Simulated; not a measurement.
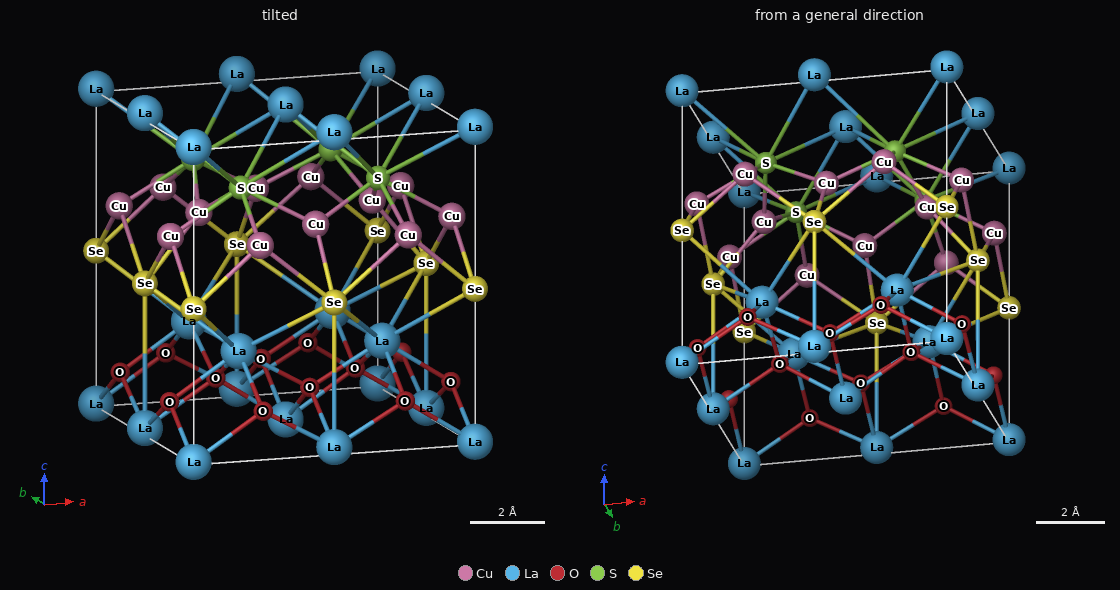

Ball-and-stick drawing of the structure, looking slightly off an axis and from a general direction. The lines enclose the supercell; boundary atoms appear with their images. The host is La2Cu2SeSO2, in a cell of 32 sites, and the cell carries a charge of +2.

**How does this supercell depart from the perfect host?**

A selenium vacancy. Around the empty site lie four Cu, four La and four O at about 3.0 to 3.5 Å.

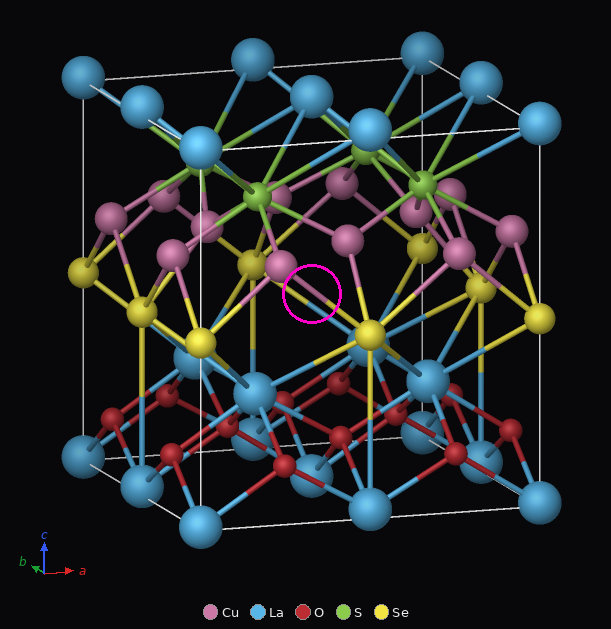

The same cell with a ring at the defect's site.

The atoms were relaxed in the host's cell with DFT PBE, scalar-relativistic, plane waves, PAW.

The PBE relaxation behind this (31 atoms in its input) needed 9.5 min (wall time) on 8 threads of Arm Neoverse V1, with a peak memory of 4.5 GiB. The machine was shared, so the time is rough. The program was a development build.
